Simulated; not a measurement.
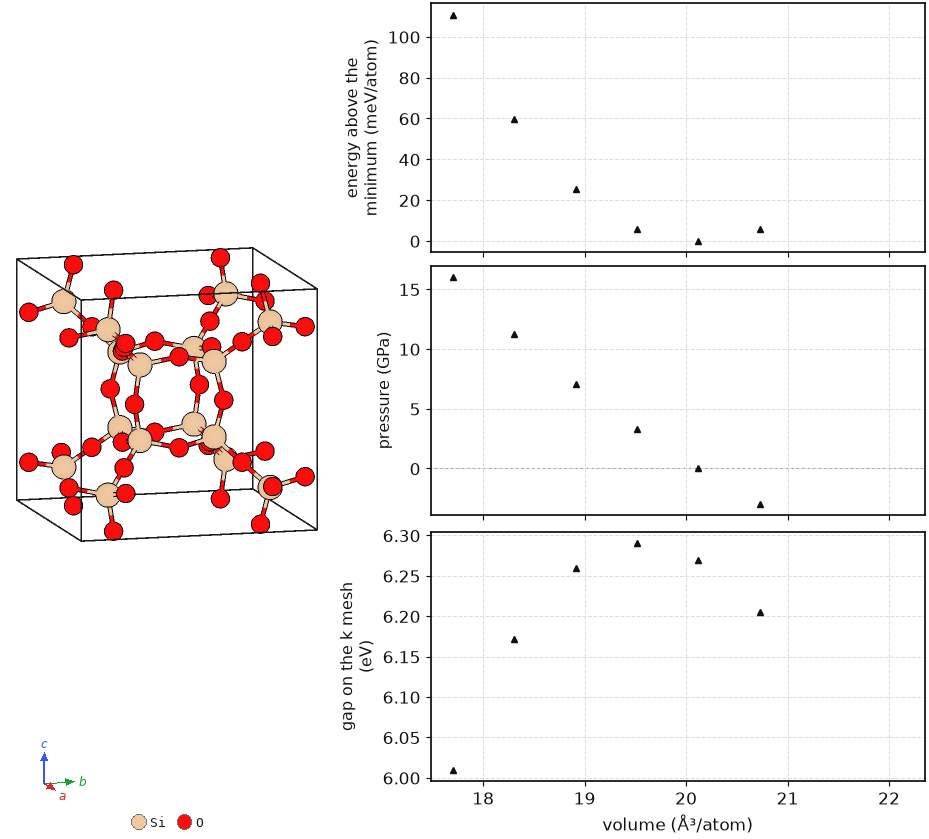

The figure shows the energy above the minimum, pressure and gap on the k mesh against volume for SiO₂, space group Im-3m (No. 229). The conventional cell is drawn beside the plot.

Cell as given: a = 8.560 Å, b = 8.560 Å, c = 8.560 Å, α = 109.47°, β = 109.47°, γ = 109.47°; 24 atoms.

Calculation: third-order Birch-Murnaghan fit to density functional energies at scaled volumes of the given relaxed cell, shape and atoms relaxed at each volume (as far as symmetry leaves them free); energies count from the fitted minimum; plane waves with PAW datasets, Γ-centred k mesh. Level: r2SCAN, no spin polarisation.

- wave cutoff: 500 eV
- k mesh: 4×4×4
- occupations: Gaussian
- smearing width: 0.02 eV

The points at volume 21.327 Å³/atom and 22.132 Å³/atom are left out of the plot. What values does the calculation give there?

| volume (Å³/atom) | energy above the minimum (meV/atom) | pressure (GPa) | gap on the k mesh (eV) |
| --- | --- | --- | --- |
| 21.327 | 21.6 | −5.49 | 6.098 |
| 22.132 | 56.7 | −8.41 | 5.891 |

Wall-clock times with 24 atoms in the input, where recorded: r2SCAN relaxation (7 runs), 1.8 to 2.3 min each; r2SCAN cell relaxation, 1.9 min. They ran on 4 threads of Intel Xeon at 2.5 GHz (Skylake/Cascade Lake). Each time covers all that its run computed. The hosts were shared, and the program was a development build.
